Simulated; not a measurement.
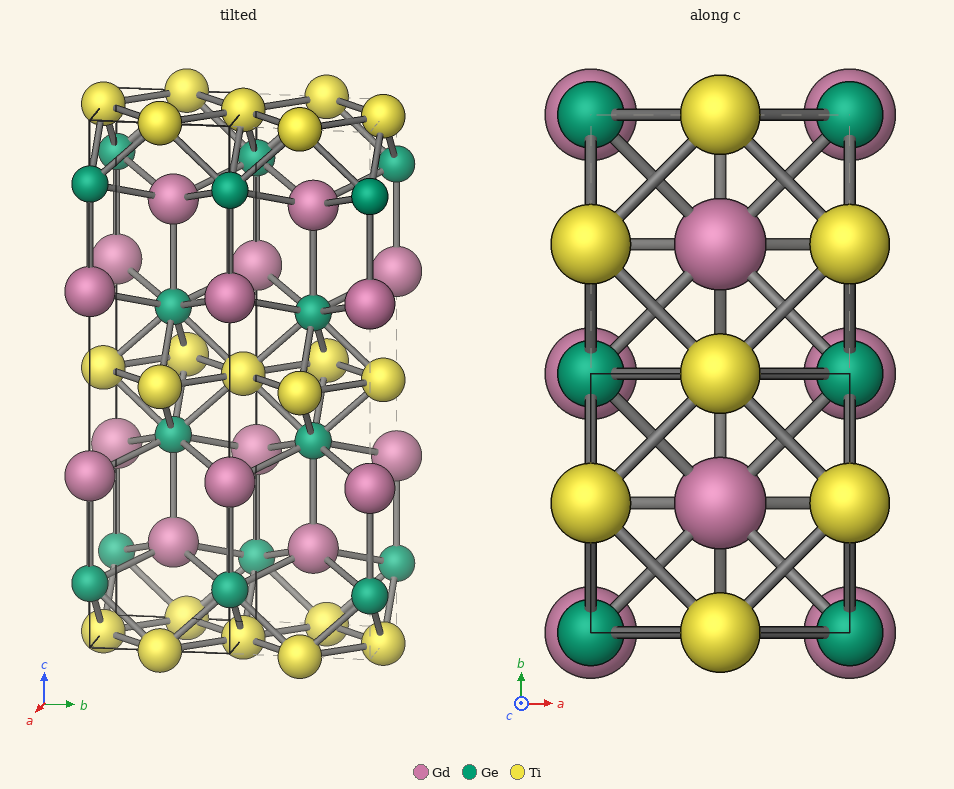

The crystal in a ball-and-stick representation, seen slightly off an axis and along the c axis. Shown are 1×2×1 repeats of the conventional unit cell, one of them outlined in solid lines. Cell: a = 4.067 Å, b = 4.067 Å, c = 15.475 Å, α = 90.00°, β = 90.00°, γ = 90.00°.

Notes on the structure:

- The solid is GdTiGe.
- The symmetry is that of I4/mmm (No. 139), on a body-centred tetragonal lattice.
- Counting shared atoms by their share gives 4 Gd, 4 Ti, 4 Ge, or 12 atoms.
- Gd is linked to five Ge at about 3.0 to 3.2 Å. The Ge atoms are each bonded to five Gd and four Ti (about 3.0 to 3.2 Å to Gd, 2.8 Å to Ti). The coordination shell of Ti holds four Ge and four Ti in a distorted cubic arrangement (about 2.8 Å to Ge, 2.9 Å to Ti).
- The bonds build a three-dimensional framework.

The model was built from a structure as deposited in the Crystallography Open Database. Earlier steps of the study may have refined or changed the cell and positions. It was set up as input for a calculation with the program.

Time and hardware: the run behind this (6 atoms in its input) was stopped at its time limit after 3 min of wall time on 2 threads (processor not recorded). The program was a development build.
